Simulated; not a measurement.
# Fermi surface of GdBi (Fm-3m)

The calculation's input:

```yaml
crystal:
  lattice:
    - [0.0, 3.19414874, 3.19414874]
    - [3.19414874, 0.0, 3.19414874]
    - [3.19414874, 3.19414874, 0.0]
  atoms:
    - { symbol: Gd, position: [0.0, 0.0, 0.0], spin: 7.0 }
    - { symbol: Bi, position: [0.5, 0.5, 0.5] }
basis:
  ecutwfc: 420
kpoints:
  mp_grid: { grid: [12, 12, 12] }
hamiltonian:
  xc: pbe
scf:
  occupations: { method: gaussian, width: 0.05 }
output:
  forces: true
  eigenvalues: true
  eigenstates:
    nscf_kmesh: { grid: [32, 32, 32] }
    top_band: c6
    de_dk: true
    localisation: true
  stress: true
  populations: true
checkpoint:
  write: ck
  compress: false
  write_wavefunctions: false
  write_every: 100000
magnetization:
  spin_polarized: true
```

Command:

```sh
dft run input.yaml --threads 1 --pin off --max-ram 3072MiB --backend cpu --events-out ev --progress --plain --runs-dir out
```

Level of theory: DFT PBE, scalar-relativistic, plane waves, PAW; levels and slopes on a dense k mesh at the converged density. Collinear spin polarisation. The levels come from a k mesh of 32×32×32 points. The geometry was not relaxed. The cell comes from a database of computed structures, not from a measurement.

## 1. The sheets

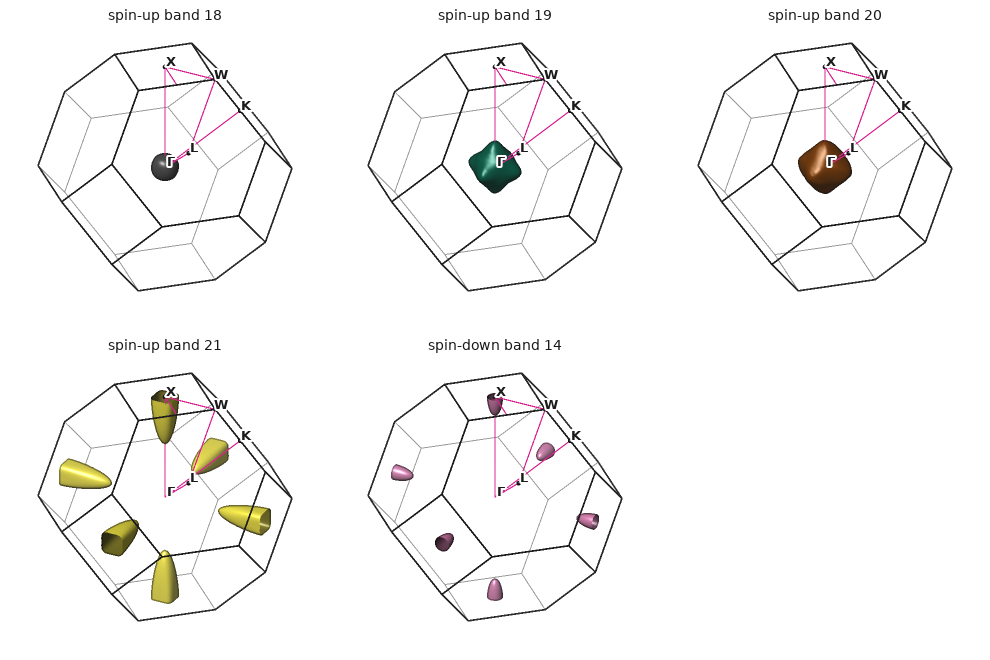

Computed Fermi surface of this crystal. Each panel holds one band. The brighter face of a sheet looks towards empty states.

Describe the Fermi surface sheet by sheet.

Answer. Five bands cross the Fermi level; this is a three-dimensional metal.

Spin-up band 18: one hole pocket centred at Γ (0.20 % of the zone).
Spin-up band 19: one hole pocket centred at Γ (0.86 % of the zone).
Spin-up band 20: one hole pocket centred at Γ (1.1 % of the zone).
Spin-up band 21: three electron pockets centred at X (each 0.63 % of the zone).
Spin-down band 14: three electron pockets centred at X (each 0.10 % of the zone).
A pocket cut by a face of the zone is counted once with the part on the opposite face.
The shape of the surface of spin-down band 14 changes its kind within 0.06 eV of this level, so small parts may appear, vanish, join or separate.

How large are the density of states and the plasma frequency?

Answer. The density of states at the Fermi level is 0.25 states/eV per primitive cell. The intraband plasma frequency is 1.9 eV in all directions.

## 2. The two spins

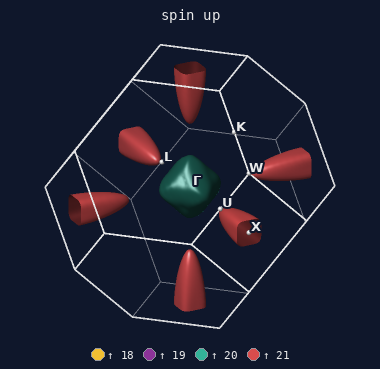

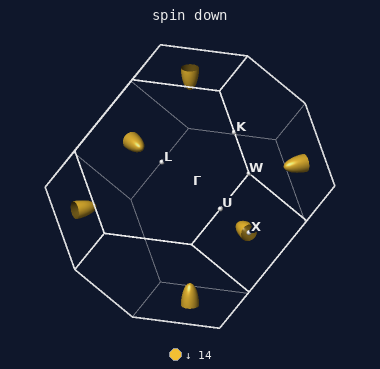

Spin-resolved Fermi surfaces of this crystal; the net moment is 7.0 μB per cell, and spin up is the majority channel.

How do the two spin channels differ at the Fermi level?

Answer. Spin up has four and spin down one band crossing, with 0.17 and 0.081 states/eV per cell, so (N↑ − N↓)/(N↑ + N↓) = 0.35.

## 3. Cuts and bands

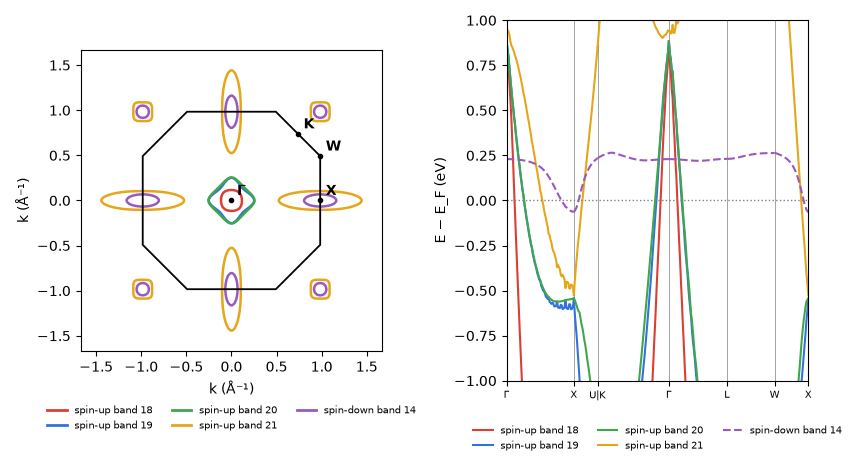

This crystal: cut through the Fermi surface in the plane through Γ, X and W, and the bands that cross the Fermi level.

Give each band's level at the labelled points, in eV from the Fermi level.

Answer.
| band | Γ | X | L | W | K | U |
| --- | --- | --- | --- | --- | --- | --- |
| spin-up band 18 | +0.88 | below | below | below | below | below |
| spin-up band 19 | +0.88 | −0.55 | below | below | below | below |
| spin-up band 20 | +0.88 | −0.55 | below | below | below | below |
| spin-up band 21 | +0.94 | −0.53 | above | above | +0.85 | +0.85 |
| spin-down band 14 | +0.23 | −0.07 | +0.23 | +0.26 | +0.23 | +0.23 |

Negative values are filled states; "above" and "below" lie outside the plotted window.

## 4. Nesting

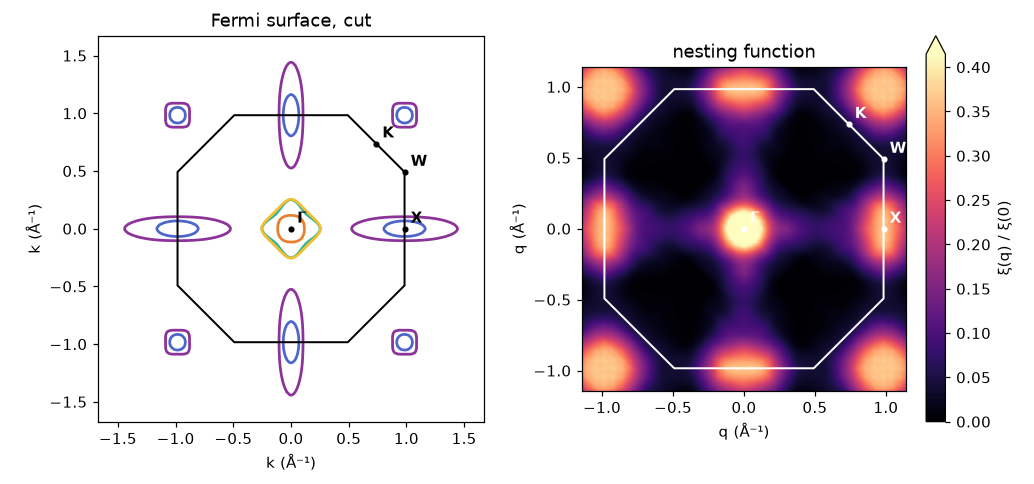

This crystal: a cut of the Fermi surface and the nesting function ξ(q) = Σ δ(ε_k) δ(ε_k+q) over all sheets (each δ a Gaussian as wide as the level changes between mesh points, at least 0.03 eV; heights depend on it), both in the plane through Γ, X and W.

Where is the strongest nesting away from q = 0?

Answer. The highest maximum lies near X, at q = (−0.50, −0.53, −0.03) in units of the primitive reciprocal vectors. It reaches 0.38 of the value at q = 0, against a mean of 0.03. A peak of ξ alone doesn't prove an instability there.

## 5. Weight on the atoms

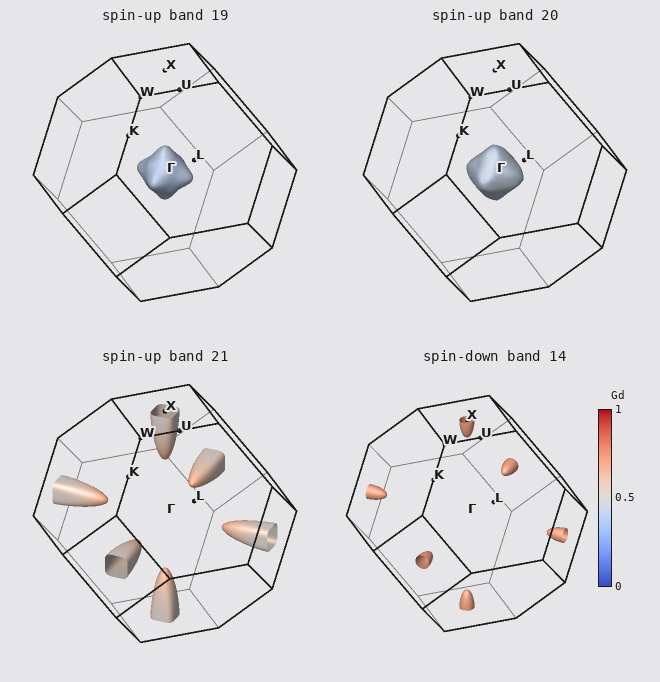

Fermi surface of this crystal (the four sheets of greatest area among five bands), coloured by the weight of the states on Gd (Voronoi cells).

On which elements do the states at the Fermi level lie?

Answer. Spin-up band 19: Bi (58 %) and Gd (42 %). Spin-up band 20: Bi (56 %) and Gd (44 %). Spin-up band 21: Gd (59 %) and Bi (41 %). Spin-down band 14: Gd (72 %) and Bi (28 %).

The f electrons are treated as band states by a semilocal functional, which places them too near the Fermi level in most such compounds. The run ends with a net moment of 7.0 μB a cell, the order reached from its starting moments, not necessarily the lowest. Spin-orbit coupling is left out; with Gd and Bi it can split, shift or remove sheets. Necks and pockets thinner than about two mesh steps aren't resolved, so separate pockets may in truth be joined.

Time for the whole run: 2.5 min on 1 thread of Arm Neoverse V1 (shared host), peak memory 1.3 GiB.
